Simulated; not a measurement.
A point defect in SiO2. A set of calculations on one system.

Supercell: a = 9.50 Å, b = 9.50 Å, c = 10.06 Å, α = 118.17°, β = 118.17°, γ = 90.00°.

Level of theory: DFT PBE, scalar-relativistic, plane waves, PAW.

Core electrons are frozen (PAW), so the maps are meaningful between the atoms, not at the nuclei.

## 1. The defect

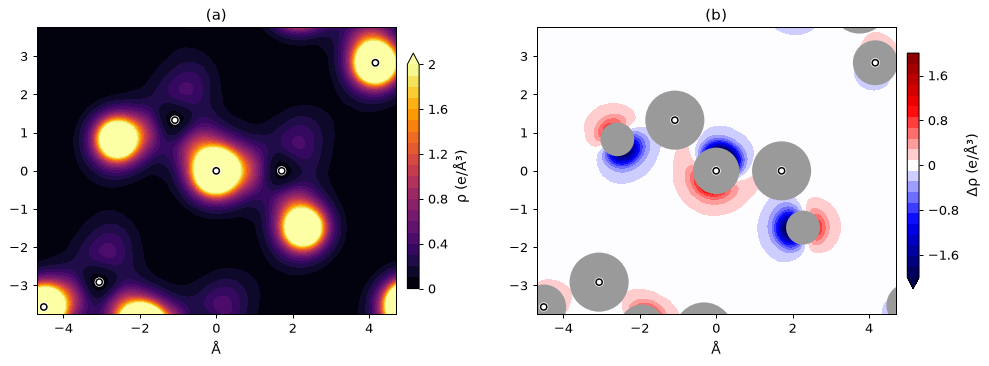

A point defect in SiO2, in a 48-site supercell (relaxed): (a) valence pseudo-density and (b) its difference from the perfect crystal, on a plane through the defect site (centre) and two of its neighbours; periodic copies of the defect may show near the edges. Circles mark nuclei; grey discs cover the cores in (b).

Host space group I-42d; k mesh 2×2×2, Gaussian smearing of 0.05 eV; spin-polarised. Periodic copies of the defect are only 9.5 Å apart, so its states may overlap. The defect started at one place with small seeded moments; other sites and spin states weren't tried.

**Which defect is it: interstitial Li, N on an oxygen site or interstitial H?**

N on an oxygen site: the site holds an atom whose density differs from that of its host twins. Counted by group (filled d shells left out), the cell holds 1 valence electron fewer than the perfect one.

## 2. Spin

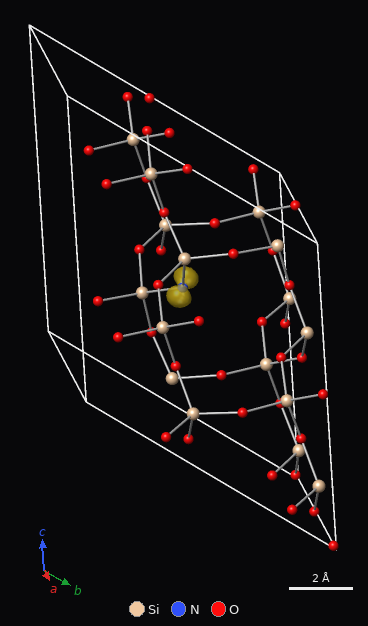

N on an oxygen site in SiO2 (48-site supercell, relaxed). Spin density (up less down): yellow surfaces at +0.4, none at −0.4 e/Å³, in the supercell (defect at the centre) seen at an oblique angle.

**How large is the moment, and where does it sit?**

The supercell carries 1.0 μB.
The unpaired spin is localised: over 95 % of it stands above the even share that like atoms far from the site hold, and about 85 % lies on the three atoms within 2.1 Å of the site, out of 48. The largest shares are on the N atom at the site (85 %).
Shares are sums over atomic cells sized by the Bader volumes, so neighbours' cells catch the tails of the central atom's orbitals, and their own moments can be near zero or opposite.

## 3. States near the Fermi level

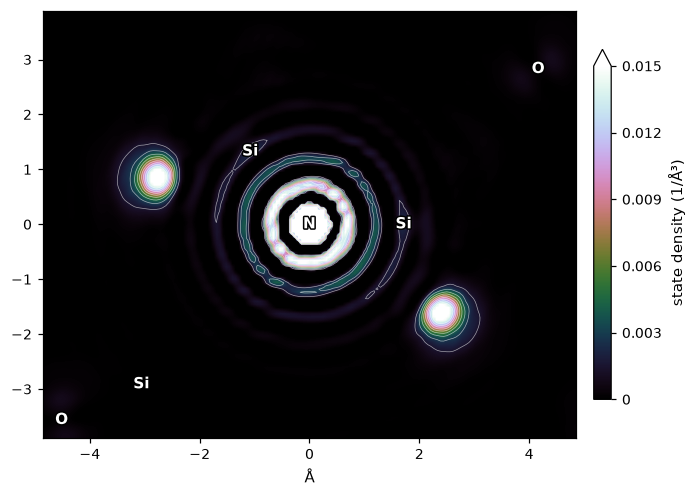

N on an oxygen site in SiO2 (48-site supercell, relaxed). Density of the Kohn–Sham states between +0.48 and +0.55 eV from the Fermi level (set midway between the highest filled and lowest empty level), scaled to one electron: a map on a plane through the defect site (centre) and two of its neighbours; periodic copies of the defect may show near the edges.

**Is this a localised defect state, and where does it sit?**

The state is localised: over 95 % of it stands above the even share that like atoms far from the site hold, and about 80 % lies on the three atoms within 2.1 Å of the site, out of 48. The largest shares are on the N atom at the site (80 %) and two O atoms 2.7 Å from the site (10 % together).
Shares are sums over atomic cells sized by the Bader volumes.
Projected on a minimal set of atomic orbitals, a measure other than the cells, its character is N 2p (80 %) and O 2p (15 %).
The window holds 1 spin-orbital, empty, all of one spin.
The perfect supercell's gap on this k mesh is 6.0 eV (semilocal functionals narrow gaps, and a coarse mesh can miss the band edges).

## 4. Another window

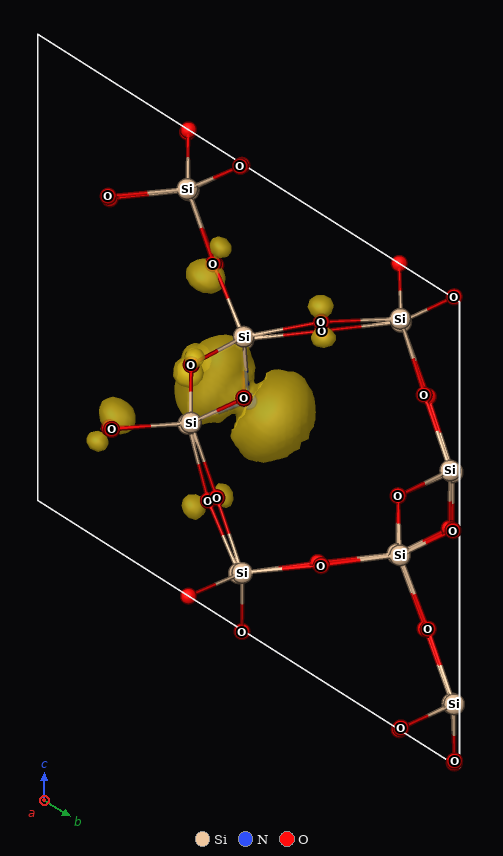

N on an oxygen site in SiO2 (48-site supercell, relaxed). Density of the Kohn–Sham states between −0.57 and −0.48 eV from the Fermi level (set midway between the highest filled and lowest empty level), scaled to one electron: yellow surface at 0.03 1/Å³, in the supercell (defect at the centre) seen along the a axis.

**Is this a localised defect state, and where does it sit?**

The state is localised: about 95 % of it stands above the even share that like atoms far from the site hold, and about 75 % lies on the three atoms within 2.1 Å of the site, out of 48. The largest shares are on the N atom at the site (75 %). Shares are sums over atomic cells sized by the Bader volumes. Projected on a minimal set of atomic orbitals, a measure other than the cells, its character is N 2p (70 %) and O 2p (20 %). The window holds 1 spin-orbital, filled, all of one spin. The perfect supercell's gap on this k mesh is 6.0 eV (semilocal functionals narrow gaps, and a coarse mesh can miss the band edges).

## 5. Changing the charge

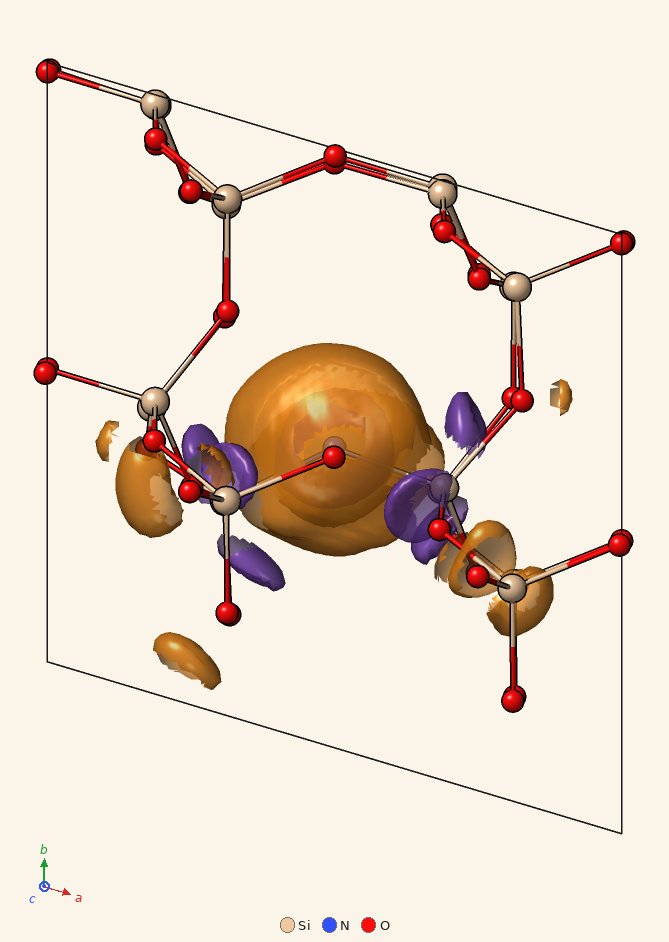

N on an oxygen site in SiO2 (48-site supercell, charge −1 at the neutral defect's positions). Change of density from the neutral defect, for each electron added, positive where density is gained: orange surfaces at +0.015 and purple ones at −0.015 1/Å³, in the supercell (defect at the centre) seen along the c axis (the regions close to the nuclei are left out). Cores are masked to 0.8 Å (Si), 0.6 Å (N) and 0.6 Å (O).

Host space group I-42d; k mesh 2×2×2, Gaussian smearing of 0.05 eV; spin-polarised; the charge is compensated by a uniform background, with no correction for the cell's size. Periodic copies of the defect are only 9.5 Å apart, so its states may overlap. The defect started at one place with small seeded moments; other sites and spin states weren't tried.

**Where does the charge come from or go?**

The map is the change of the whole density, so it holds the host's screening as well as the carrier: about 60 % of it stands above the even share that like atoms far from the site hold, and about 50 % lies on the three atoms within 2.1 Å of the site, out of 48. The largest shares are on the N atom at the site (50 %) and two O atoms 2.7 Å from the site (10 % together).
- Shares are sums over atomic cells sized by the Bader volumes.
- The moment goes from 1.0 to 0.0 μB.
- The moment changes by about one μB, so the electron added is of one spin; this alone doesn't say whether it belongs to the defect or to a host band.

Run times: 3.5 min (neutral defect), 8.8 s (perfect supercell), 47 s (state densities) and 3.5 min (charged defect), on 4 threads of Arm Neoverse V1, on a shared host.
